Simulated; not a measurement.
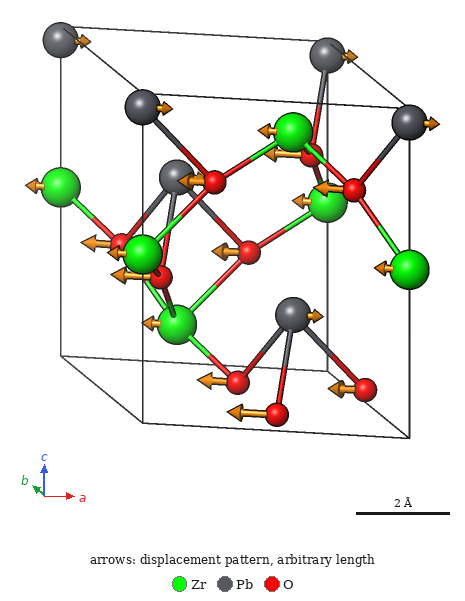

The lowest optical mode of crystalline ZrPbO₃, space group R3m (No. 160), at the zone centre. The orange arrows are the displacements of the atoms (eigenvector over the root of the mass), of arbitrary overall length and sign. Style: ball-and-stick. Shown: the conventional cell (3 times the calculation's cell), slightly off an axis. Lengths and directions refer to the drawn axes.

All numbers below come from DFT PBE, scalar-relativistic, plane waves, PAW.

The input:
```yaml
crystal:
  lattice:
    - [2.9667525581, 1.7128553881, 2.4691443111]
    - [-2.9667525581, 1.7128553881, 2.4691443111]
    - [0.0, -3.4257107761, 2.4691443111]
  atoms:
    - { symbol: Zr, position: [0.5114616728, 0.5114616728, 0.5114616728] }
    - { symbol: Pb, position: [0.9578925979, 0.9578925979, 0.9578925979] }
    - { symbol: O, position: [0.553575971, 0.553575971, 0.0305724441] }
    - { symbol: O, position: [0.553575971, 0.0305724441, 0.553575971] }
    - { symbol: O, position: [0.0305724441, 0.553575971, 0.553575971] }
basis:
  ecutwfc: 420
kpoints:
  mp_grid: { grid: [6, 6, 6] }
hamiltonian:
  xc: pbe
scf:
  occupations: { method: fixed }
output:
  eigenvalues: true
phonons:
  method: dfpt
  dielectric: true
  rigid_motions: translations
  eigenvectors: true
  qmesh: [2, 2, 2]
  temperatures: { t_max: 1000, t_step: 100 }
  qpath:
    path:
      - [[0.0, 0.0, 0.0], [0.5, 0.5, 0.5], [0.51251647, 0.48748353, 0.5]]
      - [[0.5, -0.48748353, 0.48748353], [0.5, 0.0, 0.0], [0.0, 0.0, 0.0], [0.49374177, -0.49374177, 0.0]]
      - [[0.50625823, 0.0, 0.49374177], [0.5, 0.0, 0.5], [0.0, 0.0, 0.0]]
    npoints: 8
```

Run as
```bash
dft run input.yaml --threads 1 --pin off --max-ram 2560MiB --backend cpu --events-out ev --progress --plain --runs-dir out
```

Frequencies are those without the non-analytic (LO–TO) term.

Is this crystal at a minimum with respect to the drawn distortion?

Yes: this softest mode has a real frequency, and so have all others here. That speaks for this wave vector alone: the rest of the zone isn't judged here. This is the E mode (doubly degenerate; one member of the set is drawn) at 82 cm⁻¹, the lowest optical level, infrared- and Raman-active by symmetry. The kinetic energy is shared as Pb 38 %, O 38 %, Zr 24 %. Its infrared intensity is 16 (D/Å)²/amu for the set.

Timing: the PBE phonon run behind this took 15 min of wall time on one thread of Arm Neoverse V2, with a peak memory of 1.3 GiB. The host was shared with other jobs. The program was a development build.
